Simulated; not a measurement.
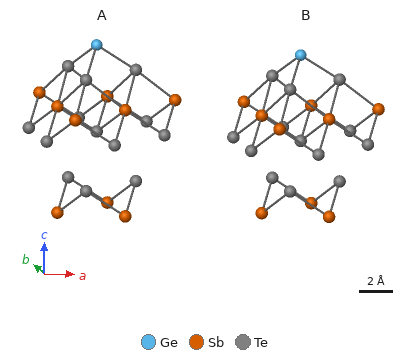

Two geometries of crystalline GeSb4Te7 (set up in P-3m1), drawn at one scale. One is the start of a relaxation, the other its converged end. A ball-and-stick model of the atoms within 5.8 Å of the atom that moves most (axes of the cell of the calculation), seen slightly off an axis.

Method: DFT PBEsol, scalar-relativistic, plane waves, PAW. Settings: plane-wave cutoff 420 eV; k-point mesh 12 × 12 × 2; occupations gaussian; smearing width 0.02 eV; no spin polarisation; cell and atoms relaxed; force threshold 0.005 eV/Å; at most 80 steps.

Which geometry has the lower energy?

Answer. Structure B is the relaxed one. The largest moves relative to the cell, 0.23 Å, are those of Te atoms. Largest moves by element: Te 0.23 Å, Sb 0.13 Å. Ge stays in place. Cell: a = b 4.289 → 4.255 Å (−0.8 %), c 24.638 → 23.368 Å (−5.2 %). Volume −6.7 %. Some distances before and after: Ge–Te 2.998 → 2.962 Å, Sb–Te 3.190 → 3.157 Å, Sb–Te 3.006 → 2.995 Å. The space group stays P-3m1 (No. 164). Over 5 accepted moves (6 points after the start) the energy falls by 0.154 eV per cell of the calculation. Largest force component: 0.043 eV/Å at the start, 0.00056 eV/Å at the end. Pressure: −1.61 GPa at the start and −0.01 GPa at the end. At 1 point the geometry stayed and the basis and grid were re-selected for the new cell (energy shift of 4.7 meV per cell of the calculation at most each time). Cost: 3.7 min on 4 threads of Arm Neoverse V2 (shared host), peak memory 1.9 GiB.
